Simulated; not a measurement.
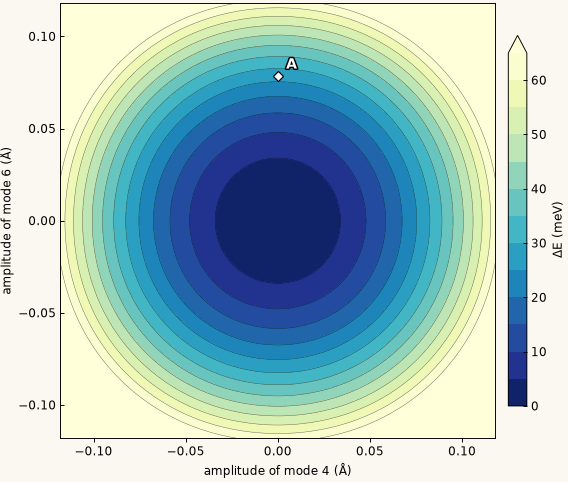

HfB (Fm-3m, No. 225; 2 atoms in the cell). 
- The energy is mapped over two normal modes frozen in (zone-centre modes of the 2-atom cell of this scan).
- Coordinates scanned: (1) amplitude of mode 4 (453 cm⁻¹), largest displacement; (2) amplitude of mode 6 (453 cm⁻¹), largest displacement.
- Nothing is relaxed (the cell and all other modes fixed).
- The scan uses a 7 × 7 grid; 10 points were computed and 39 follow by symmetry.
- Points are written as (first, second).
- Energies: meV per cell, counted from the lowest grid point.
- All numbers below come from DFT PBE, scalar-relativistic, plane waves, PAW. Settings: cutoff 520 eV, k-mesh 16×16×16, gaussian smearing 0.15 eV, no spin polarisation.

Drawn: filled contours, one colour for all values above the top of the scale, the point A. Between grid points the surface is interpolated.

Question: Which way does the force act at A, and how strong is it?

Answer: A, at (0.000 Å, 0.079 Å), is not a stationary point. The computed force is nearly zero along the first coordinate and 710 meV for each Å towards smaller values of the second coordinate.

Run time: the run behind this (2 atoms in its input) needed 7.7 min of wall time on one thread of Arm Neoverse V1. Launch command: `dft run input.yaml --threads 1 --pin off --max-ram 2048MiB --backend cpu --events-out ev --progress --plain --runs-dir out`. The host was shared with other jobs. The program was a development build.
